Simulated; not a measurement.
# A point defect in InSe: Zn interstitial, part 2 of 3

Aim: make a Zn interstitial in a supercell of 48 atoms of InSe, relax it, in the charges +1, 0, -1, and find its formation energy, moment and surroundings.

DFT PBE+D3(BJ), scalar-relativistic, plane waves, PAW.

### Step 10. Relaxing the defect, charge +1

The COD entry's cell or inner coordinates are ideal or old and differ from later refinements, so a difference from it is no clean test against experiment.

The start is the relaxed geometry of the nearest charge, nudged a little.

input.yaml reads:

```yaml
crystal:
  lattice:
    - [-2.0184887253, 8.1576250622, 8.3027172694]
    - [8.0739549011, 2.3307500178, -8.3027172694]
    - [-10.0924436264, -1.1653750089, -8.3027172694]
  atoms:
    - { symbol: In, position: [0.5018275033, 0.0012263658, 0.5026459673] }
    - { symbol: In, position: [0.7463375767, 0.4984325341, 0.2445653066] }
    - { symbol: In, position: [0.1689174274, 0.6643744199, 0.4955310336] }
    - { symbol: In, position: [0.4192451397, 0.1722837039, 0.2535611495] }
    - { symbol: In, position: [0.2540802991, 0.4948415971, 0.7486501618] }
    - { symbol: In, position: [0.8315028161, 0.3267556303, 0.495366992] }
    - { symbol: In, position: [0.6656826591, 0.6685714351, 0.0016750844] }
    - { symbol: In, position: [0.0815043628, 0.8346234245, 0.2535680995] }
    - { symbol: In, position: [0.3335631537, 0.3363578442, 0.0016904076] }
    - { symbol: In, position: [0.5885884462, 0.8375984567, 0.7500746367] }
    - { symbol: In, position: [0.9988438164, 0.0147213072, 0.0132226743] }
    - { symbol: In, position: [0.9126911155, 0.1609012584, 0.7499366374] }
    - { symbol: In, position: [0.2800769694, 0.327524215, 0.6072768337] }
    - { symbol: In, position: [0.5290613306, 0.8324308029, 0.361166191] }
    - { symbol: In, position: [0.9406135152, 0.9937423703, 0.6085486535] }
    - { symbol: In, position: [0.1960608295, 0.4952770524, 0.3567603928] }
    - { symbol: In, position: [0.0281570597, 0.8522169068, 0.8751626902], spin: 0.125 }
    - { symbol: In, position: [0.6146913031, 0.668402537, 0.6087629332] }
    - { symbol: In, position: [0.4474983581, 1.0044328954, 0.1135523087] }
    - { symbol: In, position: [0.8618200769, 0.1608850494, 0.3565831322] }
    - { symbol: In, position: [0.1093835774, 0.6662836797, 0.1136700627] }
    - { symbol: In, position: [0.3625388783, 0.1688980038, 0.8613967209] }
    - { symbol: In, position: [0.7738422599, 0.3298827091, 0.103436796] }
    - { symbol: In, position: [0.6928519441, 0.4991846035, 0.8614904663] }
    - { symbol: Se, position: [0.4010341794, 0.5790966947, 0.9798715955] }
    - { symbol: Se, position: [0.6528738469, 0.0813130046, 0.7335693775] }
    - { symbol: Se, position: [0.0712940938, 0.2519205267, 0.9828901353] }
    - { symbol: Se, position: [0.32098751, 0.7386552818, 0.7274383089], spin: 0.125 }
    - { symbol: Se, position: [0.1588197638, 0.0824179533, 0.2409061754] }
    - { symbol: Se, position: [0.7314036063, 0.9121241828, 0.9830406506] }
    - { symbol: Se, position: [0.5746701615, 0.2465190517, 0.4845165882] }
    - { symbol: Se, position: [0.9888241638, 0.4044518852, 0.7265103772], spin: 0.125 }
    - { symbol: Se, position: [0.2384036553, 0.9103191295, 0.4845007619] }
    - { symbol: Se, position: [0.4866971245, 0.4143964395, 0.232275497] }
    - { symbol: Se, position: [0.9047285947, 0.5726560639, 0.4767652296], spin: 0.125 }
    - { symbol: Se, position: [0.8180413684, 0.7457693898, 0.2322496143] }
    - { symbol: Se, position: [0.4602506205, 0.2529740914, 0.7128639268] }
    - { symbol: Se, position: [0.7060636446, 0.7504165291, 0.4565148068] }
    - { symbol: Se, position: [0.1247607236, 0.9226628925, 0.7208030637], spin: 0.125 }
    - { symbol: Se, position: [0.3774720936, 0.4215538178, 0.4618789099] }
    - { symbol: Se, position: [0.2024616061, 0.763812076, 0.9658110083], spin: 0.125 }
    - { symbol: Se, position: [0.7965012556, 0.5968640451, 0.7187736198], spin: 0.125 }
    - { symbol: Se, position: [0.6210804492, 0.9196298731, 0.210638603] }
    - { symbol: Se, position: [0.0407218802, 0.0846531494, 0.4619391529] }
    - { symbol: Se, position: [0.2913268461, 0.5898731318, 0.2106821273] }
    - { symbol: Se, position: [0.5357621361, 0.083982132, 0.9594904386] }
    - { symbol: Se, position: [0.9555892425, 0.2540507511, 0.209213705] }
    - { symbol: Se, position: [0.8758166618, 0.424014223, 0.9594910541] }
    - { symbol: Zn, position: [0.0591261089, 0.6582651046, 0.7200455959], spin: 0.125 }
  host:
    lattice:
      - [2.0184887253, 1.1653750089, 8.3027172694]
      - [-2.0184887253, 1.1653750089, 8.3027172694]
      - [0.0, -2.3307500178, 8.3027172694]
    atoms:
      - { symbol: In, position: [-0.0003856653, -0.0003856653, -0.0003856653] }
      - { symbol: In, position: [0.1117587352, 0.1117587352, 0.1117587352] }
      - { symbol: Se, position: [0.6147242529, 0.6147242529, 0.6147242529] }
      - { symbol: Se, position: [0.8299026773, 0.8299026773, 0.8299026773] }
total_charge: 1
basis:
  ecutwfc: 420
  xc_grid: 2
kpoints:
  mp_grid: { grid: [2, 2, 2], shift: [0.5, 0.5, 0.5] }
hamiltonian:
  xc: pbe
  dispersion: d3bj
scf:
  occupations: { method: gaussian, width: 0.02 }
output:
  forces: true
  stress: false
  eigenvalues: true
  populations: true
  charged_corrections:
    defect_position: [0.05555556, 0.66666667, 0.72222222]
    epsilon: [[12.0942, 0.0, 0.0], [0.0, 12.0942, 0.0], [0.0, 0.0, 11.372]]
magnetization:
  spin_polarized: true
relax:
  adjacent_minimum: "off"
  f_tol: 0.025
  max_steps: 60
```

Command:

```sh
> dft run input.yaml --threads 8 --pin off --max-ram 22528MiB --backend cpu --events-out ev --progress --plain --runs-dir out
```

Output (excerpt; [...] marks lines left out):

```text
Warning: RAYON_NUM_THREADS=8 ignored (pool sized by the plan → 8); use --threads N
[...]
Pseudopotentials: kind: paw
Pseudopotential: In, paw, valence charge 13, recommended cutoff 420 eV (normal), In.paw
Pseudopotential: Se, paw, valence charge 16, recommended cutoff 420 eV (normal), Se.paw
Pseudopotential: Zn, paw, valence charge 12, recommended cutoff 420 eV (normal), Zn.paw
Functional definition: PBE
[...]
Crystal: 49 atoms, lattice volume = 1406.192 Å³
[...]
WARN: the starting moments were not kept: the SCF closed with an absolute magnetisation of 5.6e-4 μB, where they sum to 1 μB in size (8 sites). That is at most 0.1 of that sum. Measured as dr2_m measures the in/out step, that magnetisation stands 2.8e-9 eV from none, at or under the [...]
Absolute magnetization: 0.0000 μB (∫|ρ↑−ρ↓|, with the PAW one-centre terms)
Spin contamination: 0.0000 ħ² per cell (⟨S²⟩ above its minimum at these occupations)
[...]
Free energy (F): -268971.145235 eV
[...]
E sigma→0 (E₀):  -268971.145235 eV
Fermi energy:    8.075122 eV
[...]
--- Forces (eV/Å), atoms counted from 1 ---
  atom   1  In     0.00389649    -0.00170536    -0.00264442
  atom   2  In    -0.00507490     0.00268533    -0.00786216
  atom   3  In    -0.00921194    -0.00359450    -0.00831765
  atom   4  In    -0.00178565     0.00209113    -0.00120593
  atom   5  In     0.01116059    -0.00777609    -0.00778212
  atom   6  In    -0.00217208     0.01099421    -0.00935008
  atom   7  In    -0.00110673    -0.00164654    -0.00019146
```

### Step 11. The output, continued: Zn interstitial, charge +1, atoms relaxed at the host's cell

The log, continued:

```text
  atom   8  In    -0.00256529     0.00105325    -0.00064279
  atom   9  In     0.00104623     0.00213718    -0.00047990
  atom  10  In     0.00104989    -0.00210758    -0.00298517
  atom  11  In     0.00010345    -0.00057312    -0.00324455
  atom  12  In     0.00320522    -0.00035675    -0.00376002
  atom  13  In     0.00010278    -0.00029844    -0.00565419
  atom  14  In     0.00205351    -0.00135459    -0.00141263
  atom  15  In     0.00688487    -0.00389425    -0.00187180
  atom  16  In     0.00041960     0.00197911    -0.00477436
  atom  17  In    -0.00098092    -0.00164327    -0.00734942
  atom  18  In     0.00731286    -0.00456419    -0.00228065
  atom  19  In     0.00067957     0.00378109     0.00030051
  atom  20  In    -0.00156674    -0.00130157    -0.00614776
  atom  21  In    -0.00332049    -0.00267598     0.00109405
  atom  22  In    -0.00131917     0.00960128     0.00167464
  atom  23  In    -0.00452108     0.00315244    -0.00380223
  atom  24  In    -0.00667966    -0.00307223     0.00224550
  atom  25  Se    -0.00543986     0.00310572     0.00188877
  atom  26  Se     0.00036116     0.00022241     0.00215453
  atom  27  Se     0.00061797    -0.00005196     0.00357398
  atom  28  Se     0.00177454    -0.00873724     0.01069471
  atom  29  Se    -0.00303015     0.00156020     0.00262140
  atom  30  Se     0.00021757     0.00018655     0.00273680
  atom  31  Se     0.00043157    -0.00334070     0.00066757
  atom  32  Se     0.00840275     0.00234358     0.01109495
  atom  33  Se     0.00217462     0.00099332     0.00059079
  atom  34  Se    -0.00096733     0.00587904     0.00077854
  atom  35  Se    -0.00008676    -0.00084738     0.01018154
  atom  36  Se    -0.00527569    -0.00253514     0.00108596
  atom  37  Se    -0.00111737     0.00034311     0.00018357
  atom  38  Se    -0.00518162     0.00383105     0.00168636
  atom  39  Se    -0.01006572    -0.00571675     0.01112234
  atom  40  Se    -0.00416050     0.00641709     0.00224212
  atom  41  Se     0.00732579    -0.00340141     0.00775810
  atom  42  Se    -0.00149543     0.01166240     0.01070279
  atom  43  Se    -0.00015308    -0.00401348     0.00075715
  atom  44  Se    -0.00809140     0.00006328     0.00225960
  atom  45  Se     0.00406455     0.00149140     0.00070458
  atom  46  Se     0.00404785    -0.01033650    -0.00012941
  atom  47  Se     0.00433447    -0.00191969    -0.00101118
  atom  48  Se     0.00958440     0.00156137    -0.00054165
  atom  49  Zn     0.00411580     0.00033152    -0.00732514
  max |Σ_I F_I| component: 3.42e-5 eV/Å
--- Charged-cell corrections in eV (Makov–Payne, q = +1.000 e, ε = [12.094, 12.094, 11.372]) ---
  F (periodic)     = -268971.145235  (uncorrected; the corrections below are reported, never added to it)
  E_corr1          = +0.155951  (monopole, q²α_M/2ε̄L, of the cell on which ε is isotropic)
  F Makov-Payne    = -268970.989284  (F + E_corr1; no measured alignment; for a localised charge, not one spread in a band: unchecked)
  no potential alignment in this run, which stands beside a crystal: run the host's input off dft write-host-input, and read the two finished runs by dft place-levels (neither reads a slab, a wire or a sheet, whose cell leaves a vacuum)
--- Band table (eV; the first three rows and the last of 8) ---
[... 1 line left out ...]
[... 3 lines left out ...]
--- Relaxed structure (5 steps of the walk, 5 accepted, 0 SCFs on fresh bases) ---
  F+E_penalty+E_count = -268971.14523538 eV   max|allowed force component| = 1.166e-2 eV/Å
  atoms:
    - { symbol: In, position: [0.5003770149480942, 0.0010867116968948328, 0.5011215979819587] }
    - { symbol: In, position: [0.7454304855652578, 0.4988339448242066, 0.24391761301082418] }
    - { symbol: In, position: [0.1692632938346056, 0.6635190478320766, 0.4925722846417733] }
    - { symbol: In, position: [0.418009988372059, 0.1704717890479173, 0.25294652385741145] }
    - { symbol: In, position: [0.25475552954686354, 0.4934260457164202, 0.7477152417470347] }
    - { symbol: In, position: [0.8292790288652636, 0.3234715750872678, 0.4923873807709327] }
    - { symbol: In, position: [0.6649874231302672, 0.6681826929875253, 0.0008725880960689487] }
    - { symbol: In, position: [0.08276011521171821, 0.835289022579307, 0.2529803557255171] }
    - { symbol: In, position: [0.33293547372819887, 0.33611025055604676, 0.0007765542988274813] }
    - { symbol: In, position: [0.5892010225218202, 0.8388246371847488, 0.7513894988570524] }
    - { symbol: In, position: [0.9972348034980865, 0.019022045097743134, 0.015867118419121973] }
    - { symbol: In, position: [0.9128582950265981, 0.162242985853025, 0.7514308470891762] }
    - { symbol: In, position: [0.28018954997393397, 0.326339983625741, 0.6060734691224596] }
    - { symbol: In, position: [0.5278437971327191, 0.832553843928509, 0.3600288203556929] }
    - { symbol: In, position: [0.9400220642031332, 0.9946938312737377, 0.6084183679001832] }
    - { symbol: In, position: [0.19815268476069586, 0.49464789989338526, 0.35573060814454127] }
    - { symbol: In, position: [0.024959126917792757, 0.8529303544344874, 0.8772553380997482] }
    - { symbol: In, position: [0.6139884186537462, 0.6688107748871529, 0.6084371175183372] }
    - { symbol: In, position: [0.44871215248175655, 1.0043040052718955, 0.11309540012889538] }
    - { symbol: In, position: [0.8613874206020922, 0.15778725379879205, 0.3555984899299446] }
    - { symbol: In, position: [0.10910997945369155, 0.6647686369052273, 0.11314526682461906] }
    - { symbol: In, position: [0.36516013447436374, 0.16930756058946386, 0.8626092507600642] }
    - { symbol: In, position: [0.7782703483380585, 0.33008454182072366, 0.10799616551814487] }
    - { symbol: In, position: [0.6936777444412461, 0.4977995507262315, 0.8627656016836406] }
    - { symbol: Se, position: [0.400501321096003, 0.5785924285707712, 0.9788163318213003] }
    - { symbol: Se, position: [0.6530496377667628, 0.08028136903722631, 0.7329938774984975] }
    - { symbol: Se, position: [0.07194780703031861, 0.25551010304717275, 0.9832110325170587] }
    - { symbol: Se, position: [0.3136518593025202, 0.7353732761258353, 0.7253907057079636] }
    - { symbol: Se, position: [0.15908737730123015, 0.08346942593101764, 0.2422057722190174] }
    - { symbol: Se, position: [0.7280567677452966, 0.9115553979583398, 0.9831760916025052] }
    - { symbol: Se, position: [0.5745809523898633, 0.24676601998146075, 0.48395138910127317] }
    - { symbol: Se, position: [0.9902801576727918, 0.41172892428047825, 0.7252366974320557] }
    - { symbol: Se, position: [0.23754949644440473, 0.9097479096639975, 0.483971166171919] }
    - { symbol: Se, position: [0.486660541444839, 0.41311586333353023, 0.23162188098328046] }
    - { symbol: Se, position: [0.906652279191375, 0.5721125189622508, 0.4785005470237864] }
    - { symbol: Se, position: [0.8188384104136402, 0.745342625580584, 0.23172179693547226] }
    - { symbol: Se, position: [0.4606298813541529, 0.2528026372354193, 0.7130152292207969] }
    - { symbol: Se, position: [0.7061556839528214, 0.7520986732167023, 0.4579691813581403] }
    - { symbol: Se, position: [0.12132552787088743, 0.9208412072649326, 0.7221336204430052] }
    - { symbol: Se, position: [0.38018969759570664, 0.42210064706126516, 0.4625385574487902] }
    - { symbol: Se, position: [0.2006885907785725, 0.7636050529058491, 0.9640269760454234] }
    - { symbol: Se, position: [0.8016469230816676, 0.6013378626439561, 0.7222798869960243] }
    - { symbol: Se, position: [0.6200279021865401, 0.9173182823959021, 0.20916238356511407] }
    - { symbol: Se, position: [0.04086504708851306, 0.0827632879877174, 0.46258209729980415] }
    - { symbol: Se, position: [0.2921509275137656, 0.5895072228446427, 0.20924719898649646] }
    - { symbol: Se, position: [0.5395601789427569, 0.08659421226059266, 0.9615597631588322] }
    - { symbol: Se, position: [0.957903702553799, 0.252515513452612, 0.21001708390678125] }
    - { symbol: Se, position: [0.875353905099943, 0.4223583085732288, 0.9615611811526716] }
    - { symbol: Zn, position: [0.05817128389976858, 0.6602924669659905, 0.7189537063220237] }
--- Löwdin populations: 49 sites ---
  site symbol       q [e]    m [muB]
     0     In     12.7528    -0.0000
     1     In     12.7585    -0.0000
     2     In     12.7668    -0.0000
     3     In     12.7529     0.0000
     4     In     12.7656    -0.0000
     5     In     12.7669    -0.0000
     6     In     12.7542     0.0000
     7     In     12.7529     0.0000
     8     In     12.7542     0.0000
     9     In     12.7785    -0.0000
    10     In     12.7385    -0.0000
    11     In     12.7783    -0.0000
    12     In     12.7474    -0.0000
    13     In     12.7552     0.0000
    14     In     12.7482     0.0000
    15     In     12.7478    -0.0000
    16     In     12.8110    -0.0000
    17     In     12.7482     0.0000
    18     In     12.7495     0.0000
    19     In     12.7477    -0.0000
    20     In     12.7496     0.0000
    21     In     12.7543     0.0000
    22     In     12.7518     0.0000
    23     In     12.7542     0.0000
    24     Se     16.1679     0.0000
    25     Se     16.1535     0.0000
    26     Se     16.1565    -0.0000
    27     Se     16.2748     0.0000
    28     Se     16.1643    -0.0000
    29     Se     16.1567    -0.0000
    30     Se     16.1711     0.0000
    31     Se     16.2758     0.0000
    32     Se     16.1711     0.0000
    33     Se     16.1648     0.0000
    34     Se     16.2698     0.0000
    35     Se     16.1647     0.0000
    36     Se     16.1555    -0.0000
    37     Se     16.1589    -0.0000
    38     Se     16.2571    -0.0000
    39     Se     16.1554     0.0000
    40     Se     16.2605    -0.0000
    41     Se     16.2583    -0.0000
    42     Se     16.1586    -0.0000
    43     Se     16.1554     0.0000
    44     Se     16.1588    -0.0000
    45     Se     16.1595    -0.0000
    46     Se     16.1609     0.0000
    47     Se     16.1595    -0.0000
    48     Zn     10.9635     0.0000
  spilling = 0.001927 (of n_electrons = 707.000000)
```

It took 17 min on 8 threads of Intel Xeon at 2.70GHz, shared host; peak memory 17 GiB.

Step by step:

```tsv
step	energy from step 1 (eV/cell)	largest force component (eV/Å)
1	0.0000	0.3537
2	-0.0036	0.3443
3	-0.0628	0.2679
4	-0.0800	0.0653
5	-0.0812	0.0117
```

Step 1 is the start.

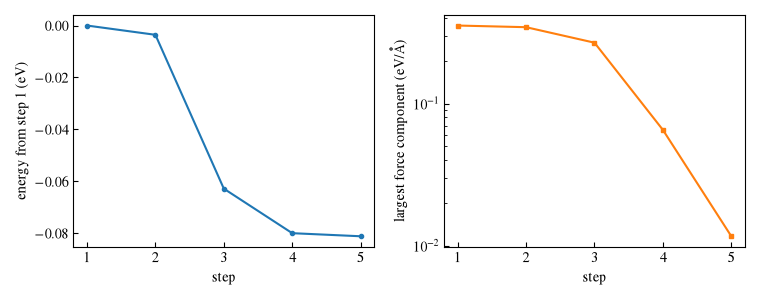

Energy and largest force along the relaxation.

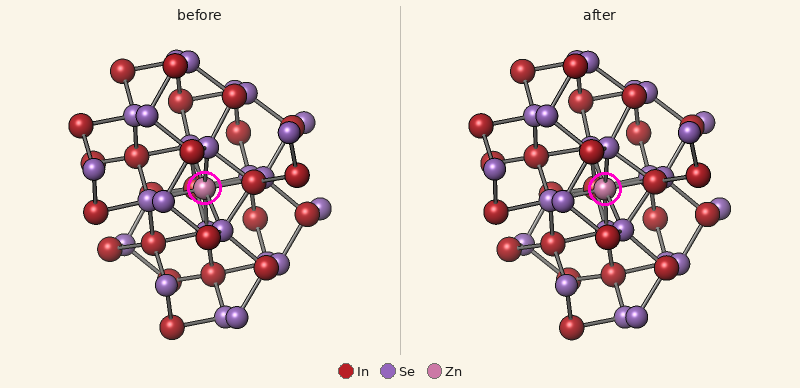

Before and after, at one scale. Each atom of the cell is drawn once, at one copy chosen for all pictures, so bonds across the cell's faces may be missing.

The atom that moved most is Se32, by 0.08 Å.

### Step 12. Charge state -1

The start is the relaxed geometry of the nearest charge, nudged a little.

Edit input.yaml of step 10 so:

```diff
@@ -65,3 +65,3 @@
       - { symbol: Se, position: [0.8299026773, 0.8299026773, 0.8299026773] }
-total_charge: 1
+total_charge: -1
 basis:
@@ -84,2 +84,6 @@
     epsilon: [[12.0942, 0.0, 0.0], [0.0, 12.0942, 0.0], [0.0, 0.0, 11.372]]
+  write_density: true
+  write_potential: true
+  elf: true
+  volumetric_format: npy
 magnetization:
```

Command:

```sh
> dft run input.yaml --threads 8 --pin off --max-ram 22528MiB --backend cpu --events-out ev --progress --plain --runs-dir out
```

Output (excerpt; [...] marks lines left out):

```text
Warning: RAYON_NUM_THREADS=8 ignored (pool sized by the plan → 8); use --threads N
[...]
Pseudopotentials: kind: paw
Pseudopotential: In, paw, valence charge 13, recommended cutoff 420 eV (normal), In.paw
Pseudopotential: Se, paw, valence charge 16, recommended cutoff 420 eV (normal), Se.paw
Pseudopotential: Zn, paw, valence charge 12, recommended cutoff 420 eV (normal), Zn.paw
Functional definition: PBE
[...]
Crystal: 49 atoms, lattice volume = 1406.192 Å³
[...]
WARN: the starting moments were not kept: the SCF closed with an absolute magnetisation of 1.8e-4 μB, where they sum to 1 μB in size (8 sites). That is at most 0.1 of that sum. Measured as dr2_m measures the in/out step, that magnetisation stands 3.3e-10 eV from none, at or under the [...]
relax step   4: F+E_penalty+E_count = -268954.30086499 eV  Δ(F+E_penalty+E_count) = -2.811e-3 eV  max|allowed force component| = 2.027e-2 eV/Å  Δτ_max = 0.0195 Å  (8 SCF iters, accepted)
SCF converged after 8 iterations
Magnetization: -0.0000 μB (354.5000 up, 354.5000 down)
Absolute magnetization: 0.0000 μB (∫|ρ↑−ρ↓|, with the PAW one-centre terms)
Spin contamination: 0.0000 ħ² per cell (⟨S²⟩ above its minimum at these occupations)
[...]
Free energy (F): -268954.300865 eV
[...]
E sigma→0 (E₀):  -268954.300410 eV
Entropy (-TS):   -0.000911 eV (-0.019 meV/atom)
Fermi energy:    8.672066 eV
[...]
--- Forces (eV/Å), atoms counted from 1 ---
```

[end of part 2 of 3]
